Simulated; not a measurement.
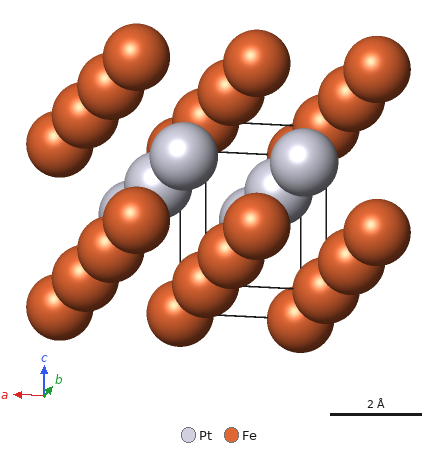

This is the input geometry for a relaxation of a crystal of FePt (set up in P4/mmm). Style: spheres-only. Shown: the cell of the calculation, repeated 2 × 3 × 1 with one cell outlined, from a free direction.

The run lets cell and atoms move.

Method: Kohn-Sham DFT of a periodic cell, PBEsol, built-in PAW.

The input:
```yaml
crystal:
  lattice:
    - [2.7235, 0.0, 0.0]
    - [0.0, 2.7235, 0.0]
    - [0.0, 0.0, 3.72]
  atoms:
    - { symbol: Pt, position: [0.5, 0.5, 0.5] }
    - { symbol: Fe, position: [0.0, 0.0, 0.0], spin: 3.0 }
hamiltonian:
  xc: pbesol
  pseudopotentials: { kind: paw }
magnetization:
  spin_polarized: true
kpoints:
  mp_grid: { grid: [10, 10, 7] }
scf:
  occupations: { method: fermi_dirac, width: 0.05 }
output:
  forces: true
  stress: true
  eigenvalues: true
relax:
  f_tol: 0.01
  max_steps: 40
  cell: { stress_tol: 0.05 }
```

Command:
```bash
dft run input.yaml --threads 2 --pin off --max-ram 5632MiB --backend cpu --events-out ev --progress --plain --runs-dir out
```

**Predict the outcome.**

Over 3 accepted moves (4 points after the start) the energy falls by 14.7 meV per cell of the calculation. All forces vanish by symmetry, so only the cell relaxes. The pressure goes from −5.99 to 0.00 GPa. The SCF was repeated once at an unchanged geometry on a basis and grid sized afresh for the cell, which shifted the energy by 0.3 meV per cell of the calculation at most. The atoms keep their places relative to the cell (all moves are under 0.005 Å). Cell: a = b 2.724 → 2.694 Å (−1.1 %), c 3.720 → 3.699 Å (−0.6 %). Volume −2.7 %. Near-neighbour distances that change, for instance: Pt–Pt 2.724 → 2.694 Å, Fe–Fe 2.724 → 2.694 Å, Fe–Pt 2.677 → 2.655 Å. The space group stays P4/mmm (No. 123). Cost: 27 s on 2 threads of Intel(R) Xeon(R) Platinum 8259CL CPU @ 2.50GHz (Skylake/Cascade Lake), on a shared host, peak memory 0.44 GiB.

History of the run:

```json
{"step": "0", "E − E(0), meV/atom": "0.00", "pressure, GPa": "-5.99", "volume, Å³/atom": "13.796", "note": ""}
{"step": "1", "E − E(0), meV/atom": "-5.61", "pressure, GPa": "3.46", "volume, Å³/atom": "13.235", "note": ""}
{"step": "2", "E − E(0), meV/atom": "-7.51", "pressure, GPa": "-0.22", "volume, Å³/atom": "13.435", "note": ""}
{"step": "3", "E − E(0), meV/atom": "-7.53", "pressure, GPa": "-0.01", "volume, Å³/atom": "13.423", "note": ""}
{"step": "4", "E − E(0), meV/atom": "-7.36", "pressure, GPa": "0.00", "volume, Å³/atom": "13.423", "note": "same geometry, new basis"}
```

After the run, drawn alike:

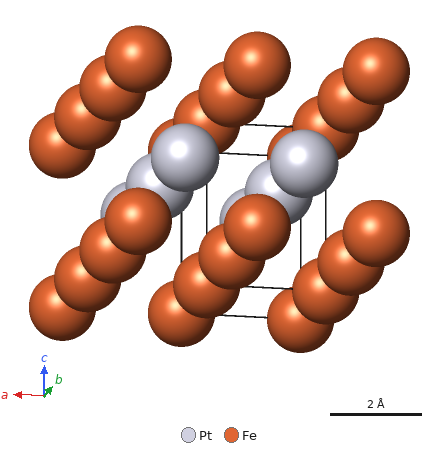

Limits of the set-up: only the magnetic order of this start and cell was tried (total moment 3.2 μB per cell).
